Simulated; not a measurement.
**Geometry relaxation, with input and output: TaN (part 1 of 3)**

TaN (slab, 24 atoms in the cell), computed with DFT PBE+D3(BJ), scalar-relativistic, plane waves, PAW, no spin polarisation.

The structure derives from an entry of the Crystallography Open Database. The input holds or restrains some coordinates. It belongs to a series of runs on one base structure; here: clean slab, lower half held.

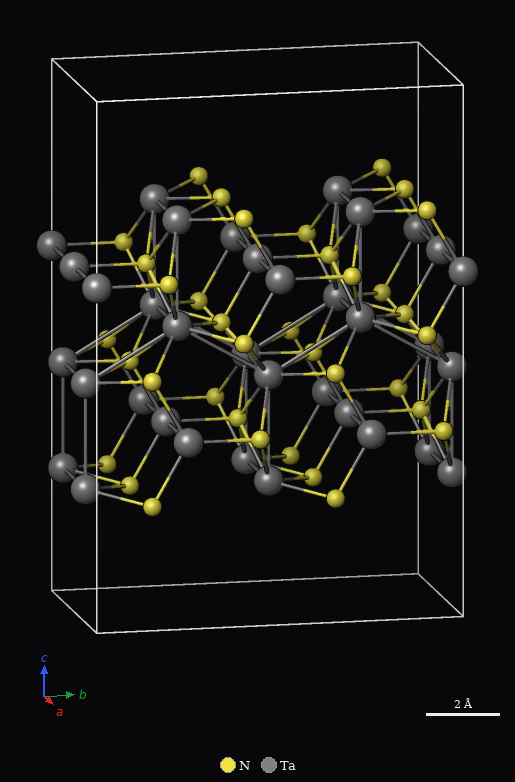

*The starting structure (ball-and-stick view of the 1 × 2 repeat of the cell, with the vacuum cut short, seen slightly off an axis).*

### The input
```yaml
crystal:
  lattice:
    - [5.8103236865, 0.0, 0.0]
    - [0.0, 5.1879833324, 0.0]
    - [0.0, 0.0, 25.028023141]
  atoms:
    - { symbol: "N", position: [0.0, 0.3032964329, 0.339619312] }
    - { symbol: "N", position: [0.5, 0.3032964329, 0.339619312] }
    - { symbol: Ta, position: [0.25, 0.0, 0.3504035079] }
    - { symbol: Ta, position: [0.75, 0.0, 0.3504035079] }
    - { symbol: Ta, position: [0.0, 0.5, 0.4102421047] }
    - { symbol: Ta, position: [0.5, 0.5, 0.4102421047] }
    - { symbol: "N", position: [0.0, 0.8934071343, 0.4102421047] }
    - { symbol: "N", position: [0.5, 0.8934071343, 0.4102421047] }
    - { symbol: Ta, position: [0.25, 0.0, 0.4700807016] }
    - { symbol: Ta, position: [0.75, 0.0, 0.4700807016] }
    - { symbol: "N", position: [0.0, 0.3032964329, 0.4808648974] }
    - { symbol: "N", position: [0.5, 0.3032964329, 0.4808648974] }
    - { symbol: "N", position: [0.0, 0.8032964329, 0.5191351026] }
    - { symbol: "N", position: [0.5, 0.8032964329, 0.5191351026] }
    - { symbol: Ta, position: [0.25, 0.5, 0.5299192984] }
    - { symbol: Ta, position: [0.75, 0.5, 0.5299192984] }
    - { symbol: Ta, position: [0.0, 0.0, 0.5897578953] }
    - { symbol: Ta, position: [0.5, 0.0, 0.5897578953] }
    - { symbol: "N", position: [0.0, 0.3934071343, 0.5897578953] }
    - { symbol: "N", position: [0.5, 0.3934071343, 0.5897578953] }
    - { symbol: Ta, position: [0.25, 0.5, 0.6495964921] }
    - { symbol: Ta, position: [0.75, 0.5, 0.6495964921] }
    - { symbol: "N", position: [0.0, 0.8032964329, 0.660380688] }
    - { symbol: "N", position: [0.5, 0.8032964329, 0.660380688] }
basis:
  ecutwfc: 420
kpoints:
  mp_grid: { grid: [5, 6, 1] }
hamiltonian:
  xc: pbe
  dispersion: d3bj
scf:
  occupations: { method: gaussian, width: 0.1 }
output:
  forces: true
  eigenvalues: true
  write_density: true
  write_potential: true
  elf: true
  volumetric_format: npy
relax:
  adjacent_minimum: "off"
  f_tol: 0.03
  max_steps: 70
  constraints: [{ sites: [0, 1, 2, 3, 4, 5, 6, 7, 8, 9, 10, 11] }]
efield:
  axis: 3
  dipole_correction: true
  ramp_width: 0.04
```

Run on 4 threads of Arm Neoverse V2, 24 GiB of memory available, shared host.

Launched with:
```bash
dft run input.yaml --threads 4 --pin off --max-ram 10240MiB --backend cpu --events-out ev --progress --plain --runs-dir out
```

### Log
```
Engine: dft, aarch64-unknown-linux-gnu
Pseudopotentials: kind: paw
Pseudopotential: N, paw, valence charge 5, recommended cutoff 420 eV (normal), N.paw
Pseudopotential: Ta, paw, valence charge 13, recommended cutoff 420 eV (normal), Ta.paw
Functional definition: PBE
  parameter kappa = 0.804
  parameter beta = 0.06672455060314922
  exchange = pbe_x(kappa = kappa, mu = beta*pi^2/3)
  correlation = pbe_c(beta = beta)
Crystal: 24 atoms, lattice volume = 754.441 Å³
Basis set: ecut = 420 eV, 14737 PW (Γ), exchange–correlation on 80×72×360 points (8 copies of the dense FFT grid, shifted against one another)
Bands: 132, of which v1, the nominal top of the filled ones, is band 108 counted from 1 (107 counted from 0)
Symmetry: 4 space group operations
k-points: 12 of 30 (time reversal used)
Non-local potential: N, projectors of the file, l = 0: 2, l = 1: 2, l = 2: 1
Non-local potential: Ta, projectors of the file, l = 0: 3, l = 1: 2, l = 2: 2, l = 3: 1
PAW form: soft (Blöchl's): semilocal exchange-correlation on the pseudo side does not see the compensation charge
PAW one-centre angular grid: N, 110 points (default); XC on 64 Gauss nodes
PAW one-centre angular grid: Ta, 590 points (default); XC on 64 Gauss nodes
Initial density: superposition of atomic densities (neutral atoms: chi_scale 0, normalization atom), corrected by the library's trained network
Initial wavefunctions: pseudopotential atomic-orbital guess
Functional: x = pbe(κ = 0.804, μ = 0.2195149727645171), c = pbe(β = 0.06672455060314922)
SCF iter   1: F=—  HF=-123816.493869 eV  |F-HF|=—  |Δ(HF+E_count)|=         —  Δρ=8.16e-3  dr2=2.59e0  ethr=1.77e-3  p=-0.000 e·Å  D=-5.64e-14 V/Å  ΔV_dip=0.00 eV  dr2_dipole=5.20e-6  V_vac-E_F(+/−)=4.93/4.93 eV  ⟨swp⟩=9.7  Hψ=8413  notcnv=0  defer=2
efield: sawtooth ramp at fractional position 0.9800 (placed from the atoms, in the widest stretch of the axis that holds none; the zero of the levels goes with the place), width 0.0400; the density the first Hamiltonian is built on has a dipole p = -0.000 e·Å; the dipole correction subtracts the counter field D = -5.64e-14 V/Å, which shifts the + side's vacuum level by +0.00 eV against the − side's; the planar-averaged density in the ramp window peaks in size at 1.7e-5 e/Å³
preconditioner: auto → LDOS  [metal: Δε(μ)=0.020 eV  Ē_g=8.404 eV  σ=0.100 eV  W_gap=0.11  n_scr=134 (ndim 8)  ℏωp=14.8 eV  f_vac=0.558  D(μ)=20.27/eV (n_scr^D=126)  β→1.0]
SCF iter   2: F=—  HF=-123816.344404 eV  |F-HF|=—  |Δ(HF+E_count)|=   1.49e-1  Δρ=3.78e-3  dr2=2.24e-1  ethr=1.20e-3  p=-0.000 e·Å  D=-2.82e-5 V/Å  ΔV_dip=0.00 eV  dr2_dipole=3.79e-6  V_vac-E_F(+/−)=4.60/4.60 eV  ⟨swp⟩=2.4  Hψ=2037  notcnv=0  defer=187
SCF iter   3: F=—  HF=-123816.349135 eV  |F-HF|=—  |Δ(HF+E_count)|=   4.73e-3  Δρ=1.60e-3  dr2=3.75e-2  ethr=1.04e-4  p=-0.000 e·Å  D=-1.29e-5 V/Å  ΔV_dip=0.00 eV  dr2_dipole=9.77e-7  V_vac-E_F(+/−)=4.61/4.60 eV  ⟨swp⟩=2.0  Hψ=2232  notcnv=0  defer=189
SCF iter   4: F=—  HF=-123816.343347 eV  |F-HF|=—  |Δ(HF+E_count)|=   5.79e-3  Δρ=7.86e-4  dr2=6.67e-3  ethr=1.73e-5  p=-0.000 e·Å  D=-7.14e-6 V/Å  ΔV_dip=0.00 eV  dr2_dipole=1.53e-7  V_vac-E_F(+/−)=4.57/4.57 eV  ⟨swp⟩=2.1  Hψ=2243  notcnv=0  defer=189
SCF iter   5: F=—  HF=-123816.345013 eV  |F-HF|=—  |Δ(HF+E_count)|=   1.67e-3  Δρ=4.25e-4  dr2=9.38e-4  ethr=3.09e-6  p=-0.000 e·Å  D=-2.45e-6 V/Å  ΔV_dip=0.00 eV  dr2_dipole=1.94e-9  V_vac-E_F(+/−)=4.57/4.57 eV  ⟨swp⟩=2.0  Hψ=2264  notcnv=0  defer=179
SCF iter   6: F=—  HF=-123816.346047 eV  |F-HF|=—  |Δ(HF+E_count)|=   1.03e-3  Δρ=2.30e-4  dr2=2.35e-4  ethr=4.34e-7  p=-0.000 e·Å  D=-1.10e-8 V/Å  ΔV_dip=0.00 eV  dr2_dipole=1.31e-10  V_vac-E_F(+/−)=4.57/4.57 eV  ⟨swp⟩=2.0  Hψ=2104  notcnv=0  defer=179
SCF iter   7: F=—  HF=-123816.346352 eV  |F-HF|=—  |Δ(HF+E_count)|=   3.05e-4  Δρ=1.10e-4  dr2=4.57e-5  ethr=1.09e-7  p=0.000 e·Å  D=6.55e-7 V/Å  ΔV_dip=-0.00 eV  dr2_dipole=4.73e-10  V_vac-E_F(+/−)=4.57/4.57 eV  ⟨swp⟩=2.9  Hψ=2668  notcnv=0  defer=179
SCF iter   8: F=—  HF=-123816.346455 eV  |F-HF|=—  |Δ(HF+E_count)|=   1.04e-4  Δρ=3.76e-5  dr2=7.90e-6  ethr=1.04e-8  p=0.000 e·Å  D=5.58e-7 V/Å  ΔV_dip=-0.00 eV  dr2_dipole=6.60e-11  V_vac-E_F(+/−)=4.58/4.58 eV  ⟨swp⟩=25.1  Hψ=19749  notcnv=0
SCF iter   9: F=-123816.346469 eV  HF=-123816.346466 eV  |F-HF|=3.19e-6  |Δ(HF+E_count)|=   1.07e-5  Δρ=1.40e-5  dr2=1.00e-6  ethr=3.66e-9  p=0.000 e·Å  D=2.77e-7 V/Å  ΔV_dip=-0.00 eV  dr2_dipole=6.59e-13  V_vac-E_F(+/−)=4.58/4.58 eV  ⟨swp⟩=12.8  Hψ=14959  notcnv=0
SCF 1 converged in 9 iterations: F = -123816.346469 eV  dr2 = 1.00e-6
  greatest PAW one-centre occupation: 1.000 electrons in one spin orbital (limit 2), on the Ta atom at site 5 (counted from 0), in its partial waves of l = 0
relax step   1: F+E_penalty+E_count = -123816.34646901 eV  Δ(F+E_penalty+E_count) = +0.000e0 eV  max|allowed force component| = 3.592e0 eV/Å  Δτ_max = 0.0000 Å  (9 SCF iters, dr2 threshold 2.25e-5 eV, accepted)
Initial density: handed on by an earlier stage of this run
Initial wavefunctions: those handed on with the density
iter 1 solved again at ethr=1.09e-3 eV; its pass at ethr=3.10e-3 eV (dr2=2.36e0 eV) is discarded
SCF iter   1: F=—  HF=-123817.650759 eV  |F-HF|=—  |Δ(HF+E_count)|=         —  Δρ=1.09e-2  dr2=1.63e0  ethr=1.09e-3  p=0.000 e·Å  D=3.53e-7 V/Å  ΔV_dip=-0.00 eV  dr2_dipole=4.90e-1  V_vac-E_F(+/−)=4.55/4.55 eV  ⟨swp⟩=1.1  Hψ=5584  notcnv=0  defer=177
efield: sawtooth ramp at fractional position 0.9800 (handed on by an earlier solve), width 0.0400; the density the first Hamiltonian is built on has a dipole p = 0.000 e·Å; the dipole correction subtracts the counter field D = 3.53e-7 V/Å, which shifts the + side's vacuum level by -0.00 eV against the − side's; the planar-averaged density in the ramp window peaks in size at 5.7e-6 e/Å³
preconditioner: auto → LDOS  [metal: Δε(μ)=0.011 eV  Ē_g=8.484 eV  σ=0.100 eV  W_gap=0.06  n_scr=134 (ndim 8)  ℏωp=14.8 eV  f_vac=0.562  D(μ)=13.61/eV (n_scr^D=86)  β→1.0]
SCF iter   2: F=—  HF=-123817.524703 eV  |F-HF|=—  |Δ(HF+E_count)|=   1.26e-1  Δρ=5.36e-3  dr2=2.74e-1  ethr=7.57e-4  p=0.034 e·Å  D=8.12e-3 V/Å  ΔV_dip=-0.20 eV  dr2_dipole=1.73e-2  V_vac-E_F(+/−)=4.37/4.57 eV  ⟨swp⟩=3.2  Hψ=2433  notcnv=0  defer=179
SCF iter   3: F=—  HF=-123817.499046 eV  |F-HF|=—  |Δ(HF+E_count)|=   2.57e-2  Δρ=2.02e-3  dr2=4.82e-2  ethr=1.27e-4  p=0.021 e·Å  D=5.01e-3 V/Å  ΔV_dip=-0.13 eV  dr2_dipole=4.34e-3  V_vac-E_F(+/−)=4.45/4.58 eV  ⟨swp⟩=2.6  Hψ=2649  notcnv=0  defer=185
SCF iter   4: F=—  HF=-123817.495215 eV  |F-HF|=—  |Δ(HF+E_count)|=   3.83e-3  Δρ=9.60e-4  dr2=6.99e-3  ethr=2.23e-5  p=0.019 e·Å  D=4.63e-3 V/Å  ΔV_dip=-0.12 eV  dr2_dipole=3.67e-4  V_vac-E_F(+/−)=4.46/4.57 eV  ⟨swp⟩=2.4  Hψ=2317  notcnv=0  defer=185
SCF iter   5: F=—  HF=-123817.495727 eV  |F-HF|=—  |Δ(HF+E_count)|=   5.13e-4  Δρ=4.79e-4  dr2=1.34e-3  ethr=3.24e-6  p=0.017 e·Å  D=4.15e-3 V/Å  ΔV_dip=-0.10 eV  dr2_dipole=3.40e-5  V_vac-E_F(+/−)=4.47/4.57 eV  ⟨swp⟩=2.1  Hψ=2094  notcnv=0  defer=185
SCF iter   6: F=—  HF=-123817.496977 eV  |F-HF|=—  |Δ(HF+E_count)|=   1.25e-3  Δρ=2.30e-4  dr2=7.11e-4  ethr=6.19e-7  p=0.013 e·Å  D=3.22e-3 V/Å  ΔV_dip=-0.08 eV  dr2_dipole=1.77e-4  V_vac-E_F(+/−)=4.49/4.57 eV  ⟨swp⟩=2.1  Hψ=2503  notcnv=0  defer=185
SCF iter   7: F=—  HF=-123817.497153 eV  |F-HF|=—  |Δ(HF+E_count)|=   1.76e-4  Δρ=7.29e-5  dr2=7.09e-5  ethr=3.29e-7  p=0.012 e·Å  D=2.93e-3 V/Å  ΔV_dip=-0.07 eV  dr2_dipole=2.18e-5  V_vac-E_F(+/−)=4.50/4.57 eV  ⟨swp⟩=2.0  Hψ=2093  notcnv=0  defer=185
SCF iter   8: F=-123817.497218 eV  HF=-123817.497213 eV  |F-HF|=5.52e-6  |Δ(HF+E_count)|=   5.96e-5  Δρ=3.30e-5  dr2=9.53e-6  ethr=3.28e-8  p=0.012 e·Å  D=2.83e-3 V/Å  ΔV_dip=-0.07 eV  dr2_dipole=1.33e-7  V_vac-E_F(+/−)=4.50/4.57 eV  ⟨swp⟩=27.5  Hψ=20276  notcnv=0
SCF 2 converged in 8 iterations: F = -123817.497218 eV  dr2 = 9.53e-6
[... from here on the iterations of each SCF are left out, up to the last one ...]
relax step   2: F+E_penalty+E_count = -123817.49721818 eV  Δ(F+E_penalty+E_count) = -1.151e0 eV  max|allowed force component| = 1.064e0 eV/Å  Δτ_max = 0.1947 Å  (8 SCF iters, dr2 threshold 1.00e-4 eV, accepted)
efield: sawtooth ramp at fractional position 0.9800 (handed on by an earlier solve), width 0.0400; the density the first Hamiltonian is built on has a dipole p = 0.012 e·Å; the dipole correction subtracts the counter field D = 2.83e-3 V/Å, which shifts the + side's vacuum level by -0.07 eV against the − side's; the planar-averaged density in the ramp window peaks in size at 4.6e-6 e/Å³
preconditioner: auto → LDOS  [metal: Δε(μ)=0.034 eV  Ē_g=8.501 eV  σ=0.100 eV  W_gap=0.19  n_scr=134 (ndim 8)  ℏωp=14.8 eV  f_vac=0.562  D(μ)=13.38/eV (n_scr^D=86)  β→1.0]
SCF 3 converged in 6 iterations: F = -123817.606142 eV  dr2 = 3.03e-5
relax step   3: F+E_penalty+E_count = -123817.60614158 eV  Δ(F+E_penalty+E_count) = -1.089e-1 eV  max|allowed force component| = 4.241e-1 eV/Å  Δτ_max = 0.0579 Å  (6 SCF iters, dr2 threshold 7.08e-5 eV, accepted)
efield: sawtooth ramp at fractional position 0.9800 (handed on by an earlier solve), width 0.0400; the density the first Hamiltonian is built on has a dipole p = 0.018 e·Å; the dipole correction subtracts the counter field D = 4.32e-3 V/Å, which shifts the + side's vacuum level by -0.11 eV against the − side's; the planar-averaged density in the ramp window peaks in size at 3.5e-6 e/Å³
preconditioner: auto → LDOS  [metal: Δε(μ)=0.062 eV  Ē_g=8.489 eV  σ=0.100 eV  W_gap=0.32  n_scr=134 (ndim 8)  ℏωp=14.8 eV  f_vac=0.562  D(μ)=12.79/eV (n_scr^D=76)  β→1.0]
SCF 4 converged in 7 iterations: F = -123817.661926 eV  dr2 = 3.19e-6
relax step   4: F+E_penalty+E_count = -123817.66192579 eV  Δ(F+E_penalty+E_count) = -5.578e-2 eV  max|allowed force component| = 3.145e-1 eV/Å  Δτ_max = 0.0854 Å  (7 SCF iters, dr2 threshold 1.58e-5 eV, accepted)
efield: sawtooth ramp at fractional position 0.9800 (handed on by an earlier solve), width 0.0400; the density the first Hamiltonian is built on has a dipole p = 0.015 e·Å; the dipole correction subtracts the counter field D = 3.72e-3 V/Å, which shifts the + side's vacuum level by -0.09 eV against the − side's; the planar-averaged density in the ramp window peaks in size at 2.8e-6 e/Å³
preconditioner: auto → LDOS  [metal: Δε(μ)=0.034 eV  Ē_g=8.489 eV  σ=0.100 eV  W_gap=0.19  n_scr=134 (ndim 8)  ℏωp=14.8 eV  f_vac=0.562  D(μ)=12.79/eV (n_scr^D=76)  β→1.0]
SCF 5 converged in 7 iterations: F = -123817.682817 eV  dr2 = 3.79e-6
relax step   5: F+E_penalty+E_count = -123817.68281673 eV  Δ(F+E_penalty+E_count) = -2.089e-2 eV  max|allowed force component| = 1.369e-1 eV/Å  Δτ_max = 0.1095 Å  (7 SCF iters, dr2 threshold 1.57e-5 eV, accepted)
efield: sawtooth ramp at fractional position 0.9800 (handed on by an earlier solve), width 0.0400; the density the first Hamiltonian is built on has a dipole p = 0.007 e·Å; the dipole correction subtracts the counter field D = 1.57e-3 V/Å, which shifts the + side's vacuum level by -0.04 eV against the − side's; the planar-averaged density in the ramp window peaks in size at 3.2e-6 e/Å³
preconditioner: auto → LDOS  [metal: Δε(μ)=0.048 eV  Ē_g=8.479 eV  σ=0.100 eV  W_gap=0.26  n_scr=134 (ndim 8)  ℏωp=14.8 eV  f_vac=0.561  D(μ)=12.55/eV (n_scr^D=72)  β→1.0]
SCF 6 converged in 6 iterations: F = -123817.686336 eV  dr2 = 2.13e-6
relax step   6: F+E_penalty+E_count = -123817.68633606 eV  Δ(F+E_penalty+E_count) = -3.519e-3 eV  max|allowed force component| = 9.361e-2 eV/Å  Δτ_max = 0.0277 Å  (6 SCF iters, dr2 threshold 3.55e-6 eV, accepted)
efield: sawtooth ramp at fractional position 0.9800 (handed on by an earlier solve), width 0.0400; the density the first Hamiltonian is built on has a dipole p = 0.009 e·Å; the dipole correction subtracts the counter field D = 2.26e-3 V/Å, which shifts the + side's vacuum level by -0.06 eV against the − side's; the planar-averaged density in the ramp window peaks in size at 3.0e-6 e/Å³
preconditioner: auto → LDOS  [metal: Δε(μ)=0.059 eV  Ē_g=8.487 eV  σ=0.100 eV  W_gap=0.32  n_scr=134 (ndim 8)  ℏωp=14.8 eV  f_vac=0.562  D(μ)=12.74/eV (n_scr^D=76)  β→1.0]
SCF 7 converged in 5 iterations: F = -123817.687660 eV  dr2 = 1.36e-6
relax step   7: F+E_penalty+E_count = -123817.68766048 eV  Δ(F+E_penalty+E_count) = -1.324e-3 eV  max|allowed force component| = 3.108e-2 eV/Å  Δτ_max = 0.0128 Å  (5 SCF iters, dr2 threshold 1.66e-6 eV, accepted)
SCF iter   1: F=—  HF=-123817.687979 eV  |F-HF|=—  |Δ(HF+E_count)|=         —  Δρ=2.61e-4  dr2=1.76e-3  ethr=3.52e-6  p=0.009 e·Å  D=2.14e-3 V/Å  ΔV_dip=-0.05 eV  dr2_dipole=3.43e-4  V_vac-E_F(+/−)=4.58/4.63 eV  ⟨swp⟩=2.0  Hψ=2581  notcnv=0
efield: sawtooth ramp at fractional position 0.9800 (handed on by an earlier solve), width 0.0400; the density the first Hamiltonian is built on has a dipole p = 0.009 e·Å; the dipole correction subtracts the counter field D = 2.14e-3 V/Å, which shifts the + side's vacuum level by -0.05 eV against the − side's; the planar-averaged density in the ramp window peaks in size at 3.1e-6 e/Å³
preconditioner: auto → LDOS  [metal: Δε(μ)=0.056 eV  Ē_g=8.486 eV  σ=0.100 eV  W_gap=0.30  n_scr=134 (ndim 8)  ℏωp=14.8 eV  f_vac=0.562  D(μ)=12.73/eV (n_scr^D=76)  β→1.0]
SCF iter   2: F=—  HF=-123817.687836 eV  |F-HF|=—  |Δ(HF+E_count)|=   1.43e-4  Δρ=1.48e-4  dr2=5.35e-4  ethr=8.14e-7  p=0.010 e·Å  D=2.40e-3 V/Å  ΔV_dip=-0.06 eV  dr2_dipole=1.52e-4  V_vac-E_F(+/−)=4.57/4.63 eV  ⟨swp⟩=2.1  Hψ=2440  notcnv=0
SCF iter   3: F=—  HF=-123817.687795 eV  |F-HF|=—  |Δ(HF+E_count)|=   4.13e-5  Δρ=3.65e-5  dr2=2.69e-5  ethr=2.48e-7  p=0.009 e·Å  D=2.19e-3 V/Å  ΔV_dip=-0.05 eV  dr2_dipole=1.02e-6  V_vac-E_F(+/−)=4.57/4.63 eV  ⟨swp⟩=2.9  Hψ=2171  notcnv=0
SCF iter   4: F=—  HF=-123817.687731 eV  |F-HF|=—  |Δ(HF+E_count)|=   6.32e-5  Δρ=1.31e-5  dr2=3.44e-6  ethr=1.25e-8  p=0.009 e·Å  D=2.19e-3 V/Å  ΔV_dip=-0.05 eV  dr2_dipole=9.90e-7  V_vac-E_F(+/−)=4.57/4.63 eV  ⟨swp⟩=3.0  Hψ=2822  notcnv=0
SCF iter   5: F=—  HF=-123817.687732 eV  |F-HF|=—  |Δ(HF+E_count)|=   7.77e-7  Δρ=6.26e-6  dr2=5.28e-7  ethr=1.59e-9  p=0.009 e·Å  D=2.15e-3 V/Å  ΔV_dip=-0.05 eV  dr2_dipole=1.54e-7  V_vac-E_F(+/−)=4.57/4.63 eV  ⟨swp⟩=2.0  Hψ=2020  notcnv=0
SCF iter   6: F=-123817.687733 eV  HF=-123817.687732 eV  |F-HF|=6.40e-8  |Δ(HF+E_count)|=   1.98e-7  Δρ=1.94e-6  dr2=3.56e-8  ethr=4.63e-11  p=0.009 e·Å  D=2.14e-3 V/Å  ΔV_dip=-0.05 eV  dr2_dipole=7.37e-9  V_vac-E_F(+/−)=4.58/4.63 eV  ⟨swp⟩=18.8  Hψ=14974  notcnv=0
SCF 8 converged in 6 iterations: F = -123817.687733 eV  dr2 = 3.56e-8
relax step   8: F+E_penalty+E_count = -123817.68773250 eV  Δ(F+E_penalty+E_count) = -7.202e-5 eV  max|allowed force component| = 9.813e-3 eV/Å  Δτ_max = 0.0046 Å  (6 SCF iters, accepted)
```

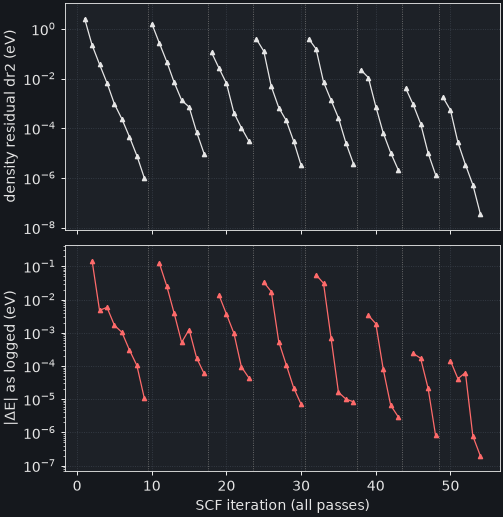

*Convergence of the self-consistent field: density residual dr2 and size of the energy change against the SCF iteration. The dotted lines part the SCF passes of the relaxation: geometry steps, rejected trials and re-solves on a re-selected basis.*

The 8 passes take 5 to 9 iterations each, 54 in all.
